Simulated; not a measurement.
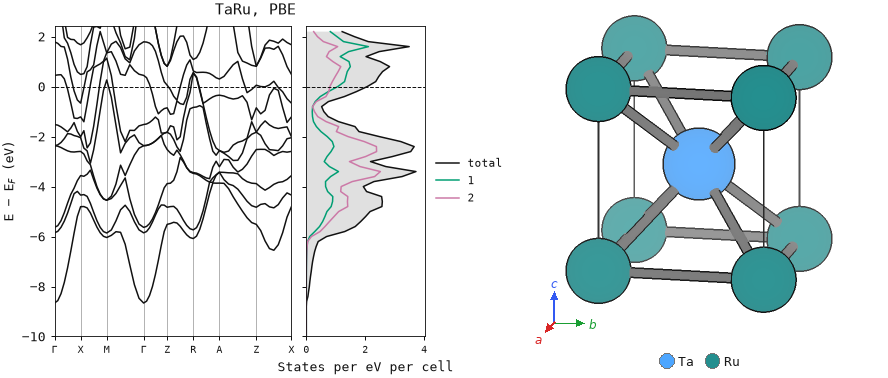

Band structure and density of states, beside the structure. Energies are counted from the Fermi level. The path runs straight from each named point to the next. The partial curves are projected on Löwdin-orthogonalised atomic shells.

Calculation on TaRu, space group P4/mmm, 2 atoms in the cell.

Level of theory: DFT, PBE, PAW with the program's default frozen-core files, scalar-relativistic, no spin polarisation, 13×13×12 k mesh.

The numbered curves are projections. Which is which? The candidates: Ru 4d, Ta 5d.

1 is Ta 5d; 2 is Ru 4d.

Does this material conduct, going by its bands?

A metal: 4 bands cross the Fermi level along this path.

Spin-orbit coupling is left out, which matters for Ta.

Run time: the run behind this (2 atoms in its input) took 23 s on one thread (processor not recorded). The program was a development build.
